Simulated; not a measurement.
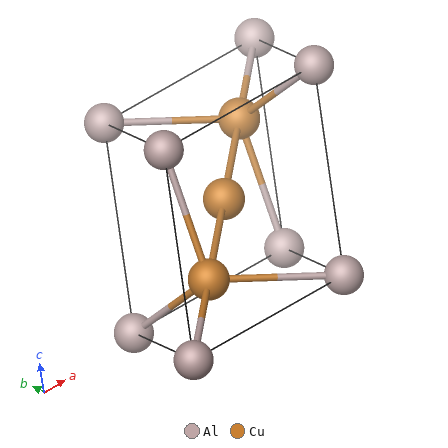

System: AlCu₃, space group Fm-3m (No. 225). The picture shows the cell.

Input file:
```
crystal:
  lattice:
    - [0.0, 2.8500014744, 2.8500014744]
    - [2.8500014744, 0.0, 2.8500014744]
    - [2.8500014744, 2.8500014744, 0.0]
  atoms:
    - { symbol: Al, position: [0.0, 0.0, 0.0] }
    - { symbol: Cu, position: [0.5, 0.5, 0.5] }
    - { symbol: Cu, position: [0.25, 0.25, 0.25] }
    - { symbol: Cu, position: [0.75, 0.75, 0.75] }
basis:
  ecutwfc: 420
kpoints:
  mp_grid: { grid: [12, 12, 12] }
hamiltonian:
  xc: lda
scf:
  occupations: { method: fermi_dirac, width: 0.15 }
output:
  forces: true
  stress: true
  eigenvalues: true
elastic:
  mode: clamped_ion
  amplitude: 0.005
  stencil: two_point
```

Run as:
```bash
dft run input.yaml --threads 1 --pin off --max-ram 3072MiB --backend cpu --events-out ev --progress --plain --runs-dir out
```

How it was computed, with an electronic-structure code: elastic stress-strain coefficients at zero temperature from small strains of the given cell, Voigt order xx yy zz yz xz xy, Cartesian axes of the cell vectors; plane waves with PAW datasets, Γ-centred k mesh. Level: LDA, no spin polarisation.

| setting | value |
| --- | --- |
| wave cutoff | 420 eV |
| k mesh | 12×12×12 |
| occupations | Fermi–Dirac |
| smearing width | 0.15 eV |
| ions | clamped |
| strain amplitude | 0.005 |

What does the calculation give for the stiffness matrix in Voigt order?

All six eigenvalues of the matrix are positive (the least is 6.2 GPa), so the crystal is mechanically stable as far as clamped-ion constants can tell (a necessary condition). Over all directions E runs from 9.2 to 299.5 GPa, a ratio of 32, a strong anisotropy. E is 9.2 GPa along x, y and z alike, and 299.5 GPa along the body diagonal x + y + z. The Hill averages are K = 166.3 GPa and G = 41.8 GPa with the ions clamped, Poisson's ratio 0.38; K/G = 3.98.

Stiffness matrix C (GPa), Voigt order:
|  | xx | yy | zz | yz | xz | xy |
| --- | --- | --- | --- | --- | --- | --- |
| xx | 170.4 | 164.2 | 164.2 | 0.0 | 0.0 | 0.0 |
| yy | 164.2 | 170.4 | 164.2 | 0.0 | 0.0 | 0.0 |
| zz | 164.2 | 164.2 | 170.4 | 0.0 | 0.0 | 0.0 |
| yz | 0.0 | 0.0 | 0.0 | 124.8 | 0.0 | 0.0 |
| xz | 0.0 | 0.0 | 0.0 | 0.0 | 124.8 | 0.0 |
| xy | 0.0 | 0.0 | 0.0 | 0.0 | 0.0 | 124.8 |

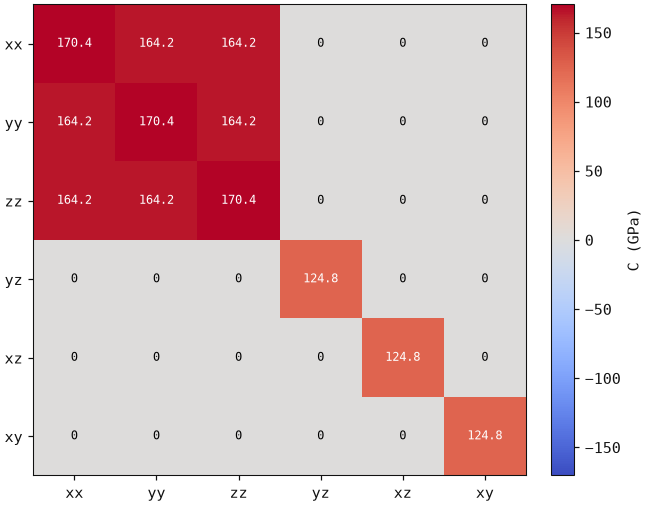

Note: metal sensitive to the k mesh.

A run of the LDA elastic-constant calculation behind this (4 atoms in its input) needed 80 s of wall time on one thread of Intel Xeon Platinum 8488C (Sapphire Rapids), with a peak memory of 0.7 GiB. The host was shared with other jobs. The program was a development build.
